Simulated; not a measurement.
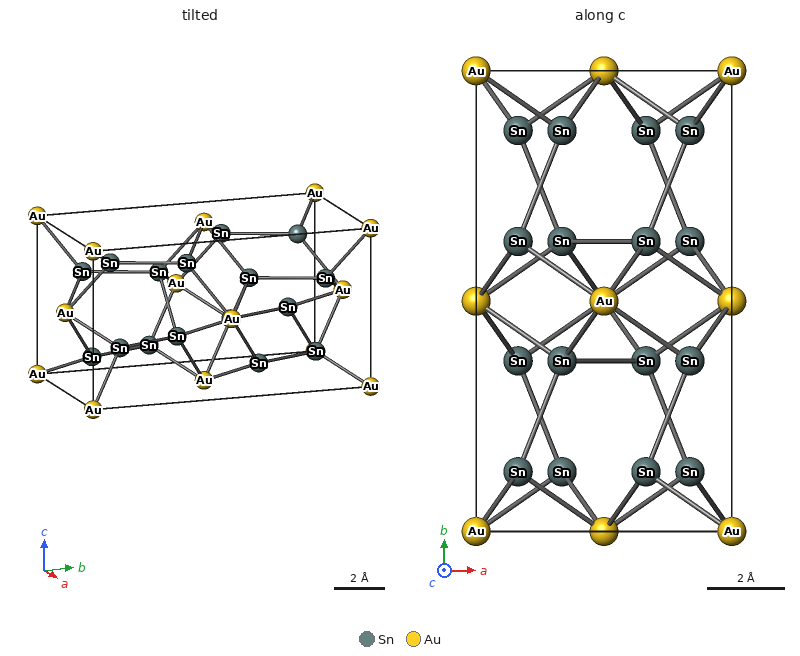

View slightly off an axis and along the c axis, drawn as a ball-and-stick model. Thin lines show the conventional unit cell, with boundary atoms drawn in all their periodic places. Cell: a = 6.66 Å, b = 12.00 Å, c = 6.61 Å, α = 90.00°, β = 90.00°, γ = 90.00°.

The cell started as a structure as deposited in the Crystallography Open Database. Earlier steps of the study may have refined or changed the cell and positions. It went into a calculation with the program.

> Characterise what is shown.

Chemical formula Sn₄Au. Space group Ccce (No. 68), lattice base-centred orthorhombic. It has 20 atoms to the cell (16 Sn, 4 Au). Sn is coordinated by two Sn and two Au in a distorted tetrahedral arrangement (about 3.1 Å to Sn, 2.9 Å to Au). Each Au has eight Sn at about 2.9 Å. The bonds build a three-dimensional framework.

Results below were computed with an electronic-structure code, DFT PBE, scalar-relativistic, plane waves, PAW; the settings were cutoff 420 eV, k-points about 0.18 Å⁻¹ apart, Gaussian smearing of 0.1 eV, no spin polarisation.

> What is the band gap, if any?

A metal: bands cross the Fermi level.

> List the Bader charges.

Sn +0.24 e; Au -0.96 e.

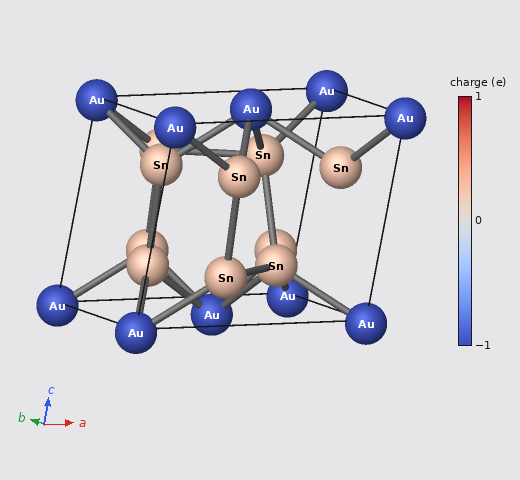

The atoms coloured by those charges. The run's cell of 10 atoms is drawn in a reduced setting, so axes and origin can differ from the first picture.

> Is this an equilibrium geometry for the method given?

Yes. All forces vanish to within 0.01 eV/Å. The pressure is 0.0 GPa, close to zero.

Cost: the PBE single point behind this (10 atoms in its input) needed 8.6 min of wall time on 2 threads of Arm Neoverse V2, with a peak memory of 2.4 GiB. Launch command: `dft run input.yaml --threads 2 --pin off --max-ram 5120MiB --backend cpu --events-out ev --progress --plain --runs-dir out`. The host was shared with other jobs. The program was a development build.
